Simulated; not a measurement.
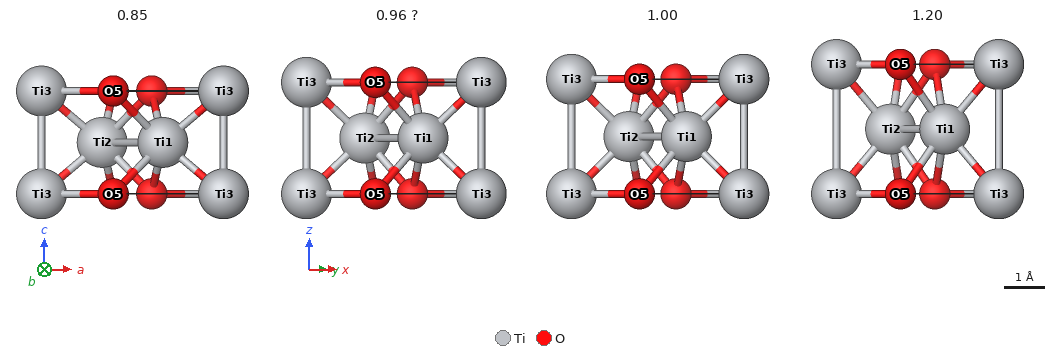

A scan of solid TiO (P-62m): the ratio of the cell's length along z to its lengths across, counted as 1 for the reference, is changed at fixed volume (a c/a path), with the atoms kept at their fractional coordinates. x, y and z are the Cartesian axes of the input. A ball-and-stick model of the cell of the calculation, seen along the b axis.

Theory: DFT r2SCAN, scalar-relativistic, plane waves, PAW. Settings: plane-wave cutoff 500 eV; k-point mesh 12 × 12 × 18; occupations gaussian; smearing width 0.15 eV; no spin polarisation. Energies (free energies at the smearing named) are counted from the relaxed crystal.

```json
{"axial ratio over its reference value": "0.85", "energy change (meV/atom)": "184.6"}
{"axial ratio over its reference value": "0.92", "energy change (meV/atom)": "47.2"}
{"axial ratio over its reference value": "0.96", "energy change (meV/atom)": "?"}
{"axial ratio over its reference value": "1.00", "energy change (meV/atom)": "0.0"}
{"axial ratio over its reference value": "1.10", "energy change (meV/atom)": "52.9"}
{"axial ratio over its reference value": "1.20", "energy change (meV/atom)": "199.2"}
```

**Estimate the missing energy from the other rows, and compare with the calculation.**

A straight line between the two neighbours gives 23.6 meV/atom. A cubic through the four nearest rows (0.85, 0.92, 1.00, 1.10) gives, with Lagrange weights, (−0.0853)(184.6) + (0.6111)(47.2) + (0.5133)(0.0) + (−0.0391)(52.9) = 11.0 meV/atom. The calculation gives 11.1 meV/atom, so the cubic is 0.1 meV/atom too low and the straight line 12.5 meV/atom too high, as the curve bends upwards here.

The whole profile:

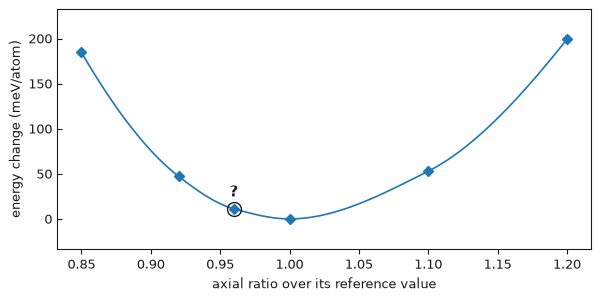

Run times: 6 of the runs behind this (r2SCAN single point; inputs of 6 atoms) took 2.1 to 3.2 min of wall time each (median 2.5 min), on one thread of Intel Xeon at 2.5 GHz (Skylake/Cascade Lake). Launch command: `dft run input.yaml --threads 1 --pin off --max-ram 2560MiB --backend cpu --events-out ev --progress --plain --runs-dir out`. The hosts were shared with other jobs. The program was a development build.
